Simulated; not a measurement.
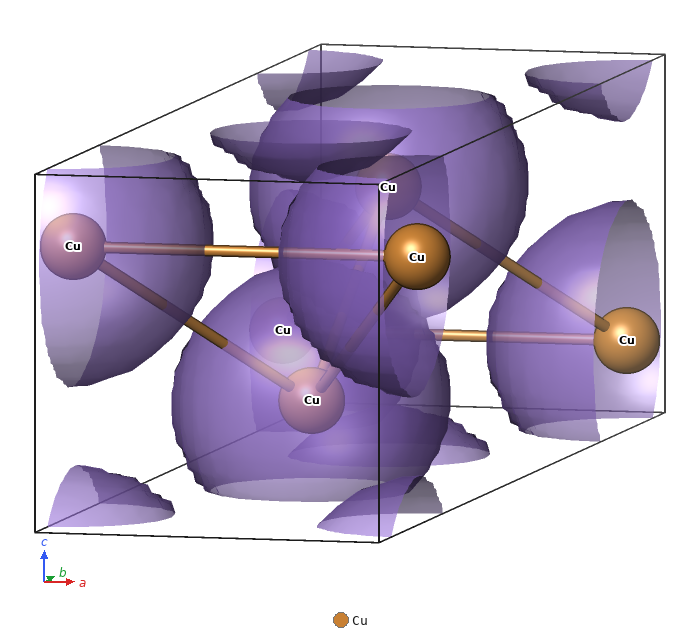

The picture shows: Cu. Isosurface of the valence electron density at 0.5 e/Å³ (purple), seen slightly off an axis. Sticks mark near contacts.

Space group Cmcm; a cell that goes back to a database of computed crystals (as listed there, or changed since), not necessarily the ambient phase.

Method: Kohn-Sham DFT of a periodic cell, PBEsol, built-in PAW.

> What does this surface tell about the bonding?

At this value the density breaks into separate islands; it holds about 90 % of the electrons treated as valence (semicore included). It bridges none of the near contacts. It is pinched off along the sampled Cu–Cu (2.44 Å) and Cu–Cu (2.54 Å) contacts. On the grid the lowest density along these lines, outside the cores, is 0.31 e/Å³ (Cu–Cu, 2.44 Å) and 0.29 e/Å³ (Cu–Cu, 2.54 Å).

> Does the calculation give a band gap?

It is metallic or semimetallic at this level of theory: no gap opens.

Run time: a run of the PBEsol single point behind this (2 atoms in its input) took 4.3 s on 2 threads of Intel Xeon at 2.7 GHz, with a peak memory of 0.41 GiB. The host was shared with other jobs. The program was a development build.
